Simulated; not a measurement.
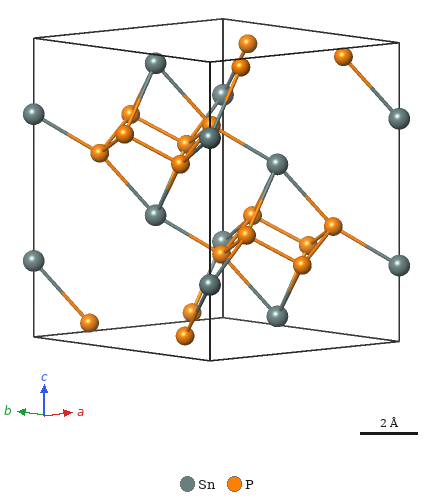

Lattice vibrations of crystalline SnP$_{3}$, at the zone centre. The picture is a ball-and-stick view of the conventional cell (3 times the calculation's cell), seen from a free direction. Lengths and directions refer to the drawn axes.

The calculation used DFT PBE, scalar-relativistic, plane waves, PAW. Set-up: plane-wave cutoff 420 eV; k-point mesh 6 × 6 × 6; occupations fermi dirac; smearing width 0.15 eV; no spin polarisation.

The frequencies depend somewhat on the k-mesh and the smearing.

List the optical modes.

The calculation's cell holds 8 atoms, so there are 21 optical modes, in 14 levels. The optical modes span 4E_g + 3A₁g + A₂g + 2A₂u + 3E_u + A₁u. No level is unstable.

```
level  symmetry  frequency (cm⁻¹)         activity
    1       E_g                70     Raman-active
    2       A₁g                80     Raman-active
    3       A₂g               122           silent
    4       A₂u               125  infrared-active
    5       E_u               131  infrared-active
    6       E_g               132     Raman-active
    7       E_g               225     Raman-active
    8       E_u               250  infrared-active
    9       A₁g               308     Raman-active
   10       A₂u               325  infrared-active
   11       A₁u               361           silent
   12       E_g               385     Raman-active
   13       E_u               388  infrared-active
   14       A₁g               392     Raman-active
```

In this calculation the crystal has no gap, so free carriers would screen its infrared response.

The displacement patterns (one member of each degenerate set), 6 of the levels:

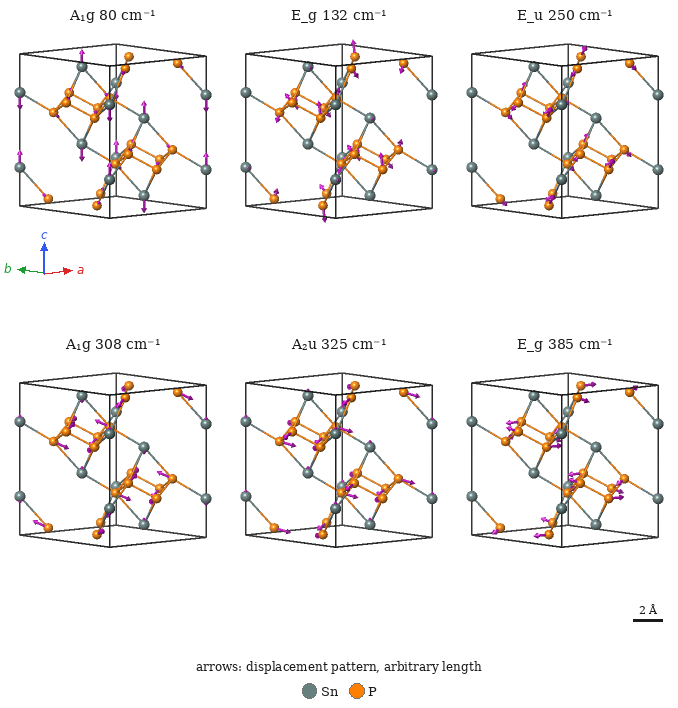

Time and hardware: the PBE phonon run behind this needed 24 min of wall time on one thread of Intel Xeon at 2.5 GHz (Skylake/Cascade Lake), with a peak memory of 2.2 GiB. Command: `dft run input.yaml --threads 1 --pin off --max-ram 2560MiB --backend cpu --events-out ev --progress --plain --runs-dir out`. The host was shared with other jobs. The program was a development build.
